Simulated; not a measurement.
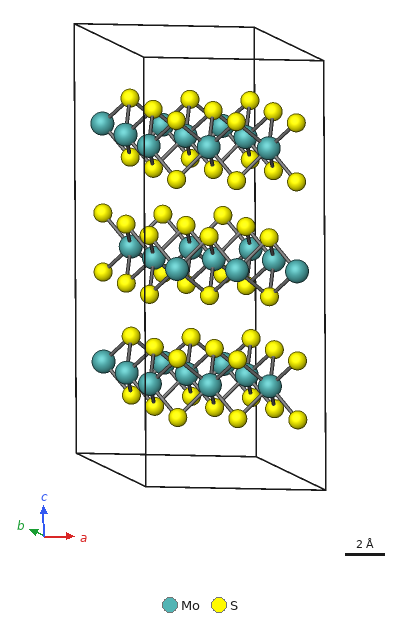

Fig. 1: The input geometry (ball-and-stick view of the 3 × 3 repeat of the cell, with the vacuum cut short, seen slightly off an axis). An atom can appear more than once, as a periodic image. Near neighbours in the periodic cell (some may lie outside the picture): Mo has 6 S at 2.37 to 2.41 Å; S has 3 Mo at 2.37 to 2.41 Å.

## MoS2: single-point calculation

System: MoS2 (9 atoms in the cell).
Method: DFT PBEsol, scalar-relativistic, plane waves, PAW, no spin polarisation.

The structure derives from a Materials Project entry. It belongs to a series of runs on one base structure; here: strain +0.0150 x Voigt [0, 0, 0, 1, 0, 0], atoms carried along.

## Input file
```yaml
crystal:
  lattice:
    - [3.1407285108, 0.0, 0.0]
    - [-1.5703642554, 2.7199506767, 0.0203996301]
    - [0.0, 0.2101042987, 28.0139064959]
  atoms:
    - { symbol: Mo, position: [0.6666666667, 0.3333333333, 0.0] }
    - { symbol: Mo, position: [0.3333333333, 0.6666666667, 0.775531177] }
    - { symbol: Mo, position: [0.3333333333, 0.6666666667, 0.224468823] }
    - { symbol: S, position: [0.3333333333, 0.6666666667, 0.0556609006] }
    - { symbol: S, position: [0.6666666667, 0.3333333333, 0.8311968859] }
    - { symbol: S, position: [0.6666666667, 0.3333333333, 0.2800842459] }
    - { symbol: S, position: [0.3333333333, 0.6666666667, 0.9443390994] }
    - { symbol: S, position: [0.6666666667, 0.3333333333, 0.7199157541] }
    - { symbol: S, position: [0.6666666667, 0.3333333333, 0.1688031141] }
basis:
  ecutwfc: 420
kpoints:
  mp_grid: { grid: [12, 12, 1] }
hamiltonian:
  xc: pbesol
scf:
  occupations: { method: gaussian, width: 0.05 }
output:
  forces: true
  stress: true
  eigenvalues: true
  write_density: true
  write_potential: true
  elf: true
  volumetric_format: npy
```

Command:
```bash
dft run input.yaml --threads 2 --pin off --max-ram 5120MiB --backend cpu --events-out ev --progress --plain --runs-dir out
```

## Log
```
Engine: dft, x86_64-unknown-linux-gnu
Pseudopotentials: kind: paw
Pseudopotential: Mo, paw, valence charge 14, recommended cutoff 420 eV (normal), Mo.paw
Pseudopotential: S, paw, valence charge 6, recommended cutoff 420 eV (normal), S.paw
Functional definition: PBEsol
  exchange = pbesol_x
  correlation = pbesol_c
Crystal: 9 atoms, lattice volume = 239.299 Å³
Basis set: ecut = 420 eV, 4623 PW (Γ), exchange–correlation on 48×48×384 points (8 copies of the dense FFT grid, shifted against one another)
Bands: 48, of which v1, the nominal top of the filled ones, is band 39 counted from 1 (38 counted from 0)
Symmetry: 2 space group operations
Space group: Cm (ITA 8), of the structure as read, at distance tolerance 6.2e-5 Å
k-points: 43 of 144 (time reversal used)
Non-local potential: Mo, projectors of the file, l = 0: 3, l = 1: 2, l = 2: 2, l = 3: 1
Non-local potential: S, projectors of the file, l = 0: 2, l = 1: 2, l = 2: 2
PAW form: soft (Blöchl's): semilocal exchange-correlation on the pseudo side does not see the compensation charge
PAW frozen core: Mo, regenerated for the run's functional, and the local potential with it (the file was generated under x = pbe(κ = 0.804, μ = 0.2195149727645171), c = pbe(β = 0.06672455060314922))
PAW frozen core: S, regenerated for the run's functional, and the local potential with it (the file was generated under x = pbe(κ = 0.804, μ = 0.2195149727645171), c = pbe(β = 0.06672455060314922))
PAW one-centre angular grid: Mo, 590 points (default); XC on 64 Gauss nodes
PAW one-centre angular grid: S, 110 points (default); XC on 64 Gauss nodes
Initial density: superposition of atomic densities (neutral atoms: chi_scale 0, normalization atom), corrected by the library's trained network
Initial wavefunctions: pseudopotential atomic-orbital guess
Functional: x = pbesol(κ = 0.804, μ = 0.12345679012345678), c = pbesol(β = 0.046)
SCF iter   1: F=—  HF=-20010.468027 eV  |F-HF|=—  |Δ(HF+E_count)|=         —  Δρ=5.91e-3  dr2=1.46e-1  ethr=1.77e-3  ⟨swp⟩=9.5  Hψ=10202  notcnv=0
preconditioner: auto → Resta (q_TF=auto, 2.263 Å⁻¹)  ε∞=6.1  [insulator: Δε(μ)=1.151 eV  Ē_g=7.824 eV  σ=0.050 eV  W_gap=1.00  n_scr=20 (ndim 8)  ℏωp=17.6 eV  f_vac=0.331  D(μ)=0.00/eV (n_scr^D=0)  ε∞_Penn≈6.1  vacuum switching on, ρ_ref=4.4e-3 e/Å³]
SCF iter   2: F=—  HF=-20010.464347 eV  |F-HF|=—  |Δ(HF+E_count)|=   3.68e-3  Δρ=3.20e-3  dr2=2.07e-2  ethr=1.88e-4  ⟨swp⟩=2.5  Hψ=3225  notcnv=0  defer=115
SCF iter   3: F=—  HF=-20010.465574 eV  |F-HF|=—  |Δ(HF+E_count)|=   1.23e-3  Δρ=1.74e-3  dr2=4.04e-3  ethr=2.66e-5  ⟨swp⟩=2.1  Hψ=2862  notcnv=0  defer=115
SCF iter   4: F=—  HF=-20010.467153 eV  |F-HF|=—  |Δ(HF+E_count)|=   1.58e-3  Δρ=6.93e-4  dr2=1.53e-3  ethr=5.18e-6  ⟨swp⟩=2.3  Hψ=3145  notcnv=0  defer=115
SCF iter   5: F=—  HF=-20010.467271 eV  |F-HF|=—  |Δ(HF+E_count)|=   1.18e-4  Δρ=1.70e-4  dr2=7.94e-5  ethr=1.96e-6  ⟨swp⟩=2.3  Hψ=2901  notcnv=0  defer=115
SCF iter   6: F=—  HF=-20010.467263 eV  |F-HF|=—  |Δ(HF+E_count)|=   8.38e-6  Δρ=3.64e-5  dr2=8.07e-6  ethr=1.02e-7  ⟨swp⟩=2.0  Hψ=3108  notcnv=0  defer=115
SCF iter   7: F=—  HF=-20010.467265 eV  |F-HF|=—  |Δ(HF+E_count)|=   2.23e-6  Δρ=1.21e-5  dr2=1.50e-6  ethr=1.03e-8  ⟨swp⟩=2.0  Hψ=3014  notcnv=0  defer=115
SCF iter   8: F=—  HF=-20010.467265 eV  |F-HF|=—  |Δ(HF+E_count)|=   3.55e-7  Δρ=1.06e-5  dr2=6.83e-7  ethr=1.93e-9  ⟨swp⟩=2.0  Hψ=2954  notcnv=0  defer=115
SCF iter   9: F=—  HF=-20010.467265 eV  |F-HF|=—  |Δ(HF+E_count)|=   6.95e-8  Δρ=4.74e-6  dr2=1.24e-7  ethr=8.76e-10  ⟨swp⟩=2.0  Hψ=2839  notcnv=0  defer=115
SCF iter  10: F=-20010.467265 eV  HF=-20010.467265 eV  |F-HF|=2.21e-9  |Δ(HF+E_count)|=   1.21e-9  Δρ=9.90e-7  dr2=7.67e-9  ethr=1.28e-10  ⟨swp⟩=16.4  Hψ=16845  notcnv=0
SCF 1 converged in 10 iterations: F = -20010.467265 eV  dr2 = 7.67e-9
  greatest PAW one-centre occupation: 0.999 electrons in one spin orbital (limit 2), on the Mo atom at site 0 (counted from 0), in its partial waves of l = 0
```

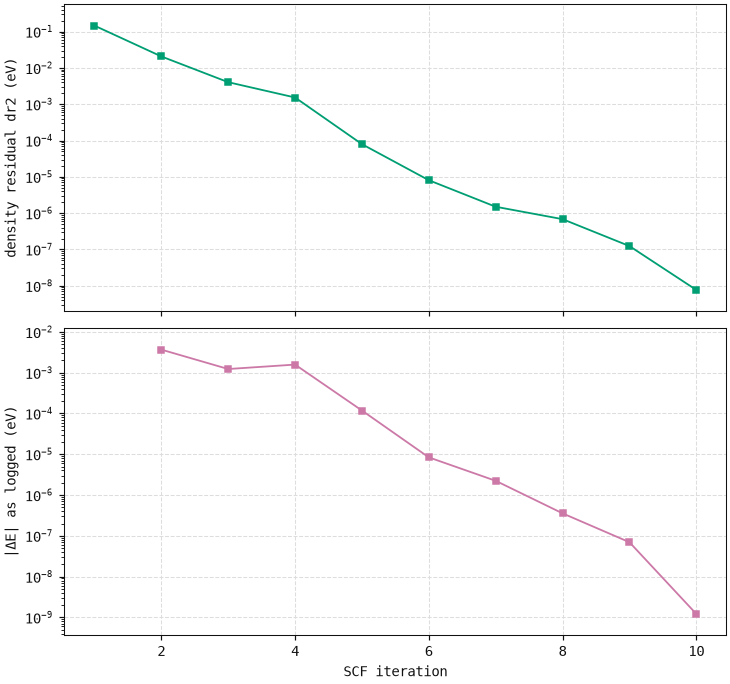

Fig. 2: Convergence of the self-consistent field: density residual dr2 and size of the energy change against the SCF iteration. The residual falls at every step.

```
WARN: The output density's exchange-correlation potential varies sharply where the density is thin. Do not read a vacuum level from v_tot or v_xc, or from such a field of the output density. On a cell that repeats whose density bears no net charge and no dipole along the vacuum's axis use v_es (v_loc + v_h of the components); under efield.dipole_correction with no amplitude use v_es + v_field, which holds any external_charges[].barrier, or the levels of the report's work_function block, which leave it out; under a non-zero efield.amplitude the vacuum is tilted and has no level; on a cell that repeats and bears such a dipole with no correction it is tilted too, and efield.dipole_correction with no amplitude gives each side of its ramp a level where efield: is served; in a cell that repeats whose density bears a net charge (total_charge, or a fill off its count) it is curved and has none; of a slab under crystal.periodic whose density bears no net charge use v_es, which has a level on each side, short of where the two are joined; of another it falls or rises all the way out and has none; of a slab beside external_charges read slab_vacuum_level instead, which it has where they leave it neutral. The grid or the basis barely resolves most such structure, and the values can differ between equally converged runs; as a rule a tighter scf.convergence.dr2_threshold does not remove it. Where the density itself ripples (under the LDA too) a higher basis.ecutwfc lessens it. The files hold the spikes' plane waves up to the density's cutoff. Files: v_tot_of_output_density and the like, and their columns of v_z.tsv (output.write_potential); v_xc_of_output_density and the like, and their columns of v_comp_z.tsv (output.write_potential_components). Measured: with its Gaussian average of σ = 0.25 Å subtracted twice, the exchange-correlation potential is over 0.1 eV at 295 of the grid points where the equally averaged density (valence and model cores) is under 1e-3 e/Å³, and 0.280 eV at the most among them, at an averaged density of 6.7e-8 e/Å³. See output.write_potential in the manual, Limitations
SCF converged after 10 iterations
Free energy (F): -20010.467265 eV
Harris-Foulkes:  -20010.467265 eV  (|F-HF|=2.21e-9)
Internal energy: -20010.467265 eV  (E = F + TS)
E sigma→0 (E₀):  -20010.467265 eV
Fermi energy:    5.916582 eV
--- Per-component energies (eV) ---
  E_band       = -888.251634
  E_kinetic    = 1970.092121
  E_local      = -42718.799887  (includes V_loc(G=0)·N_el)
  E_nonlocal   = 604.281309
  E_hartree    = 20467.284558
  E_xc         = -1127.373416
  E_vxc        = -1214.138921  (∫ρ·V_xc dr)
  E_paw        = -12935.763895  (= ΣΔE_a)
  E_vpaw       = -464.236962  (= ΣTr[D̂ρ^β])
  E_aug_tail   = 0.000094  (compensation charges beyond the density's cutoff)
  E_ewald      = 13728.812256
  E_core_change = 0.999594  (= ΣΔE_core)
  E_smearing   = -0.000000  (= −TS)
  E_closure    = -0.000000  (closes the sum)
  Σ components = -20010.467265   (vs F -20010.467265, Δ=0.00e0)
--- Forces (eV/Å), atoms counted from 1 ---
  atom   1  Mo     0.00000000     0.00827411    -0.00013897
  atom   2  Mo    -0.00000000    -0.00777077    -0.00021286
  atom   3  Mo    -0.00000000    -0.00885505     0.00048355
  atom   4  S     -0.00000000    -0.22365280     0.00733253
  atom   5  S     -0.00000000    -0.21520434     0.00890044
  atom   6  S     -0.00000000    -0.22058546     0.00903197
  atom   7  S      0.00000000     0.21490011    -0.00717569
  atom   8  S      0.00000000     0.22890700    -0.00916889
  atom   9  S      0.00000000     0.22398718    -0.00905616
  max |Σ_I F_I| component: 4.07e-6 eV/Å
--- Stress (GPa, compression-positive) ---
        0.043927       0.000000      -0.000000
        0.000000       0.061293      -1.432671
       -0.000000      -1.432671       0.046298
  P = ⅓ Tr σ = 0.0505 GPa (0.505 kbar)
--- Band table (eV; the first three rows and the last of 43) ---
  k-point 0: bands = ["-55.8693", "-55.8678", "-55.8678", "-30.0767", "-30.0753", "-30.0753", "-29.8112", "-29.8111", "-29.8096", "-29.8096", "-29.8094", "-29.8094", "-9.4829", "-9.4073", "-9.3346", "-8.1664", "-8.0337", "-7.9194", "-1.2853", "-0.9829", "-0.6658", "2.1780", "2.2096", "2.2104", "2.2141", "2.2145", "2.2165", "2.3276", "2.9245", "3.3587", "3.3606", "3.3705", "3.3731", "3.3826", "3.3833", "3.6670", "4.4971", "4.9995", "5.3238", "7.6950", "7.6969", "7.7171", "7.7190", "7.7229", "7.7248", "7.9592", "7.9610", "8.0089"]
  k-point 1: bands = ["-55.8663", "-55.8647", "-55.8647", "-30.0708", "-30.0694", "-30.0694", "-29.8411", "-29.8395", "-29.8395", "-29.8178", "-29.8162", "-29.8162", "-9.3729", "-9.2978", "-9.2253", "-8.1175", "-7.9885", "-7.8781", "-1.1621", "-0.8621", "-0.5448", "1.9393", "1.9699", "1.9745", "2.0683", "2.3232", "2.3284", "2.3322", "2.4976", "2.8147", "3.1869", "3.2008", "3.2122", "3.4961", "3.6310", "4.0024", "4.4954", "4.9331", "5.1805", "7.5586", "7.5662", "7.5867", "7.6983", "7.7303", "7.7788", "7.7812", "7.8395", "7.8812"]
  k-point 2: bands = ["-55.8580", "-55.8564", "-55.8564", "-30.0547", "-30.0533", "-30.0533", "-29.9221", "-29.9204", "-29.9204", "-29.8362", "-29.8346", "-29.8346", "-9.0591", "-8.9858", "-8.9147", "-7.9779", "-7.8602", "-7.7610", "-0.8466", "-0.5608", "-0.2518", "1.3942", "1.4120", "1.4421", "1.5513", "1.8599", "2.0779", "2.6297", "2.6397", "2.6483", "2.7874", "2.8041", "2.8178", "3.5153", "3.7139", "4.0509", "4.3807", "4.6106", "4.7117", "7.0698", "7.2115", "7.3964", "7.4751", "7.5149", "7.5791", "7.6176", "7.6372", "7.7138"]
  k-point 42: bands = ["-55.8239", "-55.8224", "-55.8224", "-30.1643", "-30.1627", "-30.1627", "-29.9954", "-29.9938", "-29.9938", "-29.9862", "-29.9848", "-29.9848", "-7.4515", "-7.4137", "-7.3745", "-7.2479", "-7.2038", "-7.1743", "-0.5337", "-0.4556", "-0.3861", "-0.2800", "-0.2399", "-0.2098", "1.0780", "1.1024", "1.1985", "1.3574", "1.5681", "1.7075", "1.7823", "1.8675", "1.9382", "3.0899", "3.1832", "3.2863", "4.2846", "4.3177", "4.3442", "6.8795", "7.0764", "7.2719", "7.6506", "7.7399", "7.8326", "7.8734", "8.0709", "8.2608"]
```

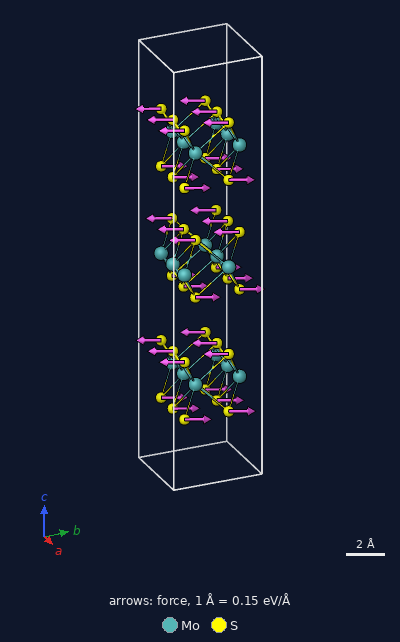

Fig. 3: Forces on the atoms as pink arrows (ball-and-stick view of the 3 × 2 repeat of the cell, with the vacuum cut short, seen slightly off an axis); the smallest are left out. The largest act on S8 (0.23 eV/Å); S4, S6, S9 (0.22 eV/Å); S5, S7 (0.22 eV/Å). Atoms are counted from 1 in the order of the input and aren't labelled in the picture. The geometry is not a stationary point of this energy.

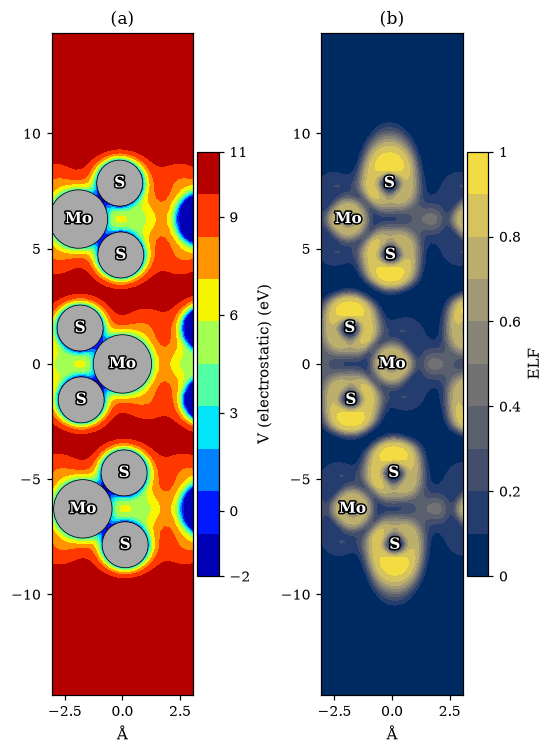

Fig. 4: (a) electrostatic potential energy of an electron; (b) electron localisation function on the (010) plane of the conventional cell. Grey discs, where drawn, cover atomic cores. Mo–S (2.37 Å): the ELF is about 0.45 at the midpoint. The strong features right at Mo lie inside the PAW spheres (semicore, d or f shells) and say nothing about bonding. Outside the cores the potential energy rises away from the atoms and is highest about 3.3 Å from the nearest atoms; outside the discs it spans about 12 eV, and its zero is arbitrary. The fields are those of the smooth PAW valence density.

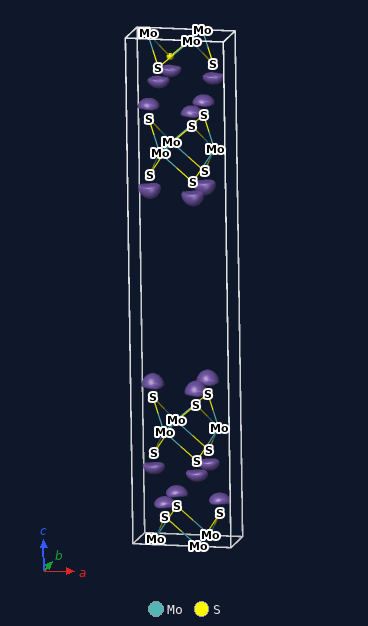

Fig. 5: Isosurface of the electron localisation function at 0.9 (purple), seen at an oblique angle. Core shells and regions of very low density are left out. Sticks mark near contacts. The outline is the cell set on symmetry axes. Values along some short contacts: Mo–S (2.37 Å): the ELF is about 0.45 at the midpoint.

## Summary

| quantity | value |
| --- | --- |
| outcome | converged |
| space group (tolerance 0.01 Å) | Cm (8) |
| electrons treated | 78 |
| free energy | −20010.4673 eV |
| Fermi energy | 5.917 eV |
| gap on the k-point mesh | 1.19 eV |
| pressure | 0.05 GPa |
| largest force (length of the vector) | 0.229 eV/Å |
| hardware | 2 threads of Intel Xeon @ 2.50GHz (Skylake/Cascade Lake), 189 GiB of memory available, shared host |
| wall time | 52 s (CPU time 1.7 min) |
| peak memory | 0.7 GiB |

## Notes

Warnings of the run: the exchange-correlation potential is rough where the density is thin.
